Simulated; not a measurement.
System: Ba₂HN, space group R-3m (No. 166).

Starting cell:
```cif
data_structure
_symmetry_space_group_name_H-M 'P 1'
_symmetry_Int_Tables_number 1
_cell_length_a 7.2156
_cell_length_b 7.2156
_cell_length_c 7.2156
_cell_angle_alpha 32.398
_cell_angle_beta 32.398
_cell_angle_gamma 32.398
_cell_volume 95.89
loop_
_atom_site_label
_atom_site_type_symbol
_atom_site_fract_x
_atom_site_fract_y
_atom_site_fract_z
_atom_site_occupancy
Ba1 Ba 0.24004 0.24004 0.24004 1
Ba2 Ba 0.75996 0.75996 0.75996 1
H1 H 0.00000 0.00000 0.00000 1
N1 N 0.50000 0.50000 0.50000 1
```

Calculation: periodic Kohn-Sham DFT of a crystal at fixed atoms, scaled to the stated factor times the given cell; pressure positive in compression. Level: PBEsol.

- method: frozen-core PAW
- relativity: scalar
- k mesh: 9×9×9
- occupations: Fermi–Dirac
- smearing width: 0.01 eV
- wave cutoff: 420 eV
- PAW set: soft_2

V(given) is 23.97 Å³/atom.

What does the calculation give for the pressure and largest field gradient Vzz against V/V(given)? The V/V(given) takes the values 0.94, 0.98, 1.01, 1.04.

The pressure falls from 1.018 GPa at V/V(given) 0.94 to −3.359 GPa at 1.04, and changes sign near 0.96. The largest field gradient Vzz rises from 3.311 1e21 V/m² at V/V(given) 0.94 to 3.340 1e21 V/m² at 1.04.

| V/V(given) | pressure (GPa) | largest field gradient Vzz (1e21 V/m²) |
| --- | --- | --- |
| 0.94 | 1.018 | 3.311 |
| 0.98 | −1.015 | 3.332 |
| 1.01 | −2.280 | 3.340 |
| 1.04 | −3.359 | 3.340 |

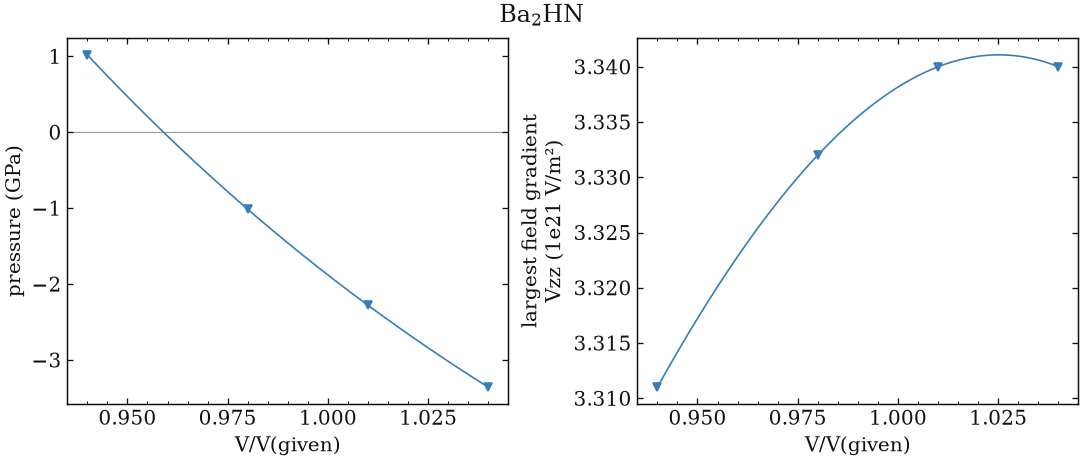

Caveats: PAW files made with PBE; field gradient without spin-orbit coupling on heavy atoms; no spin-orbit coupling on heavy atoms; shape and atomic fractions are frozen while scaling, which makes layered, chain and framework solids too stiff.

Cost: 4 timed runs behind this (inputs of 4 atoms) took 11 to 15 s of wall time each, on one thread of AMD EPYC 7R43 (Zen 3). Launch command: `dft run input.yaml --threads 1 --pin off --max-ram 4096MiB --backend cpu --events-out ev --progress --plain --runs-dir out`. The hosts were shared, and the program was a development build.
